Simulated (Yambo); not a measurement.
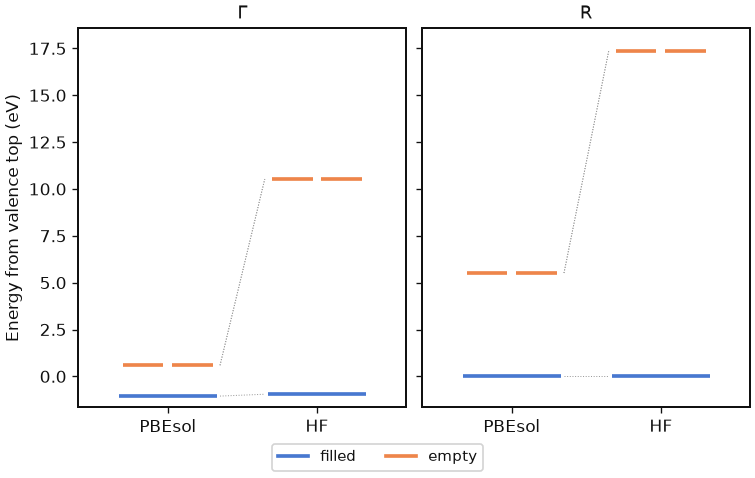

Levels at Γ and R in PBEsol and in HF, each set counted from its own valence top. Only the states that were corrected are drawn, so degenerate partners can be missing.

System: WO3, space group Pm-3m (No. 221), 4 atoms in the cell; cubic a = 3.806 Å. Starting point: PBEsol, PseudoDojo 0.4.1 SR PBEsol standard, no spin polarisation, no spin-orbit coupling, 4×4×4 k mesh, 1143 eV cutoff, fixed occupations (Yambo). Many-body step: HF with cutoff of exchange and Vxc 84 Ry.

What does HF do to the gap?

Answer. Over the k points that were corrected, the smallest gap goes from 0.59 eV in PBEsol (R to Γ) to 10.53 eV in HF (R to Γ), a change of +9.94 eV (+1679 %).

Is the correction a rigid shift of the empty levels?

Answer. Counted from the valence top, the lowest empty level moves by +9.94 eV at Γ and +11.85 eV at R: a spread of 1.91 eV on a mean of 10.89 eV, so one scissor shift doesn't describe this level. Only two empty levels a point were corrected, so a higher one could drop under them. The top filled level also moves against the valence top, by +0.10 eV at Γ.

```csv
k point,PBEsol direct gap (eV),HF direct gap (eV)
Γ,1.64,11.48
R,5.52,17.37
```

Hartree-Fock has no screening and overstates gaps by far. Spin-orbit coupling is left out, which matters for W. The k mesh is thin for exact exchange. The usual form of WO3 is monoclinic.

The Yambo run behind this (4 atoms in its input) needed 2.4 s of wall time on one thread of Intel Xeon Platinum 8259CL (Skylake/Cascade Lake). The host was shared with other jobs. The ground-state run before it isn't counted.
